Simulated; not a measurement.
Here is a crystal structure:

Space group P4/mmm (No. 123). a = 3.225 Å, b = 3.225 Å, c = 2.967 Å, α = 90.00°, β = 90.00°, γ = 90.00°
```
atom  site  symmetry       x       y       z
  Hf    1a     4/mmm  0.0000  0.0000  0.0000
  Ru    1d     4/mmm  0.5000  0.5000  0.5000
```

Question: Give a crystallographic description of this input.

Answer: Its composition is HfRu. It is primitive tetragonal, space group P4/mmm (No. 123). One cell contains 1 Hf, 1 Ru, 2 atoms in all. Each Hf has eight Ru and two Hf (2.72 Å to Ru, 2.97 Å to Hf). Each Ru atom is coordinated by eight Hf and two Ru (2.72 Å to Hf, 2.97 Å to Ru). Not all metal-metal contacts are counted. The bonds build a three-dimensional framework.

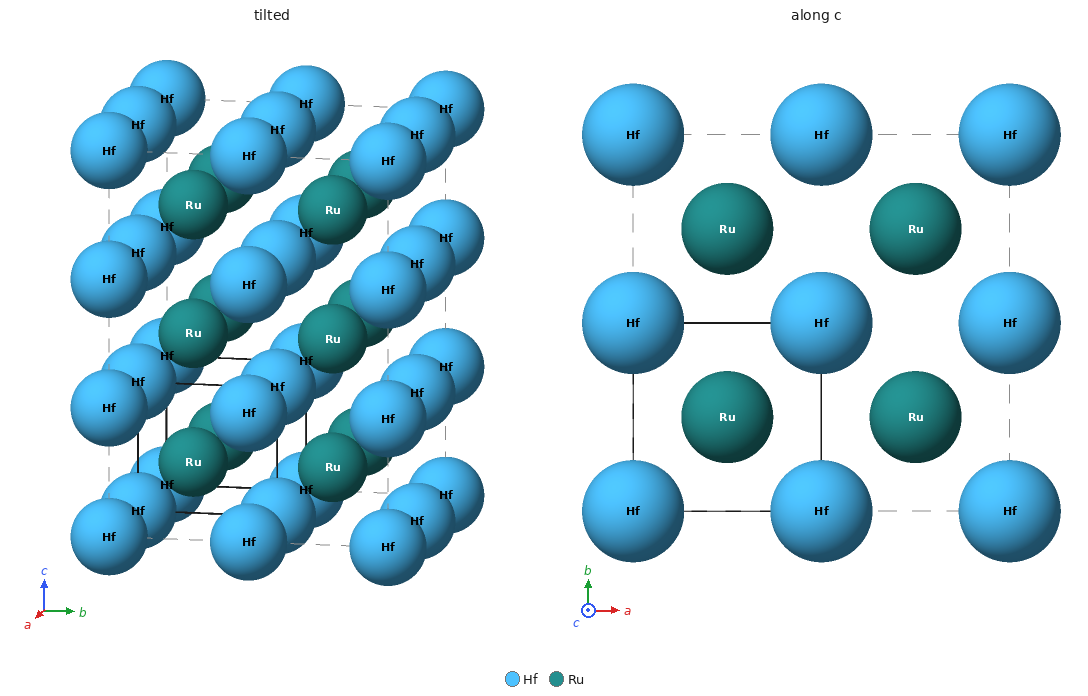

Shown here is a spheres-only view of the crystal, taken slightly off an axis and along the c axis. Shown are 2×2×3 repeats of the conventional unit cell, one of them outlined in solid lines.

Source of the structure: a structure as deposited in the Crystallography Open Database. The cell was then strained or its atoms displaced on purpose. It went into a calculation with the program.

At this level of theory the cell isn't at rest (compressed, at 11 GPa), so its distances can differ from those at equilibrium, the more so the softer the solid.

The LDA single point behind this (2 atoms in its input) took 13 s of wall time on one thread (processor not recorded). Launch command: `dft run input.yaml --threads 1 --pin off --max-ram 1228MiB --backend cpu --events-out ev --progress --plain --runs-dir out`. The program was a development build.
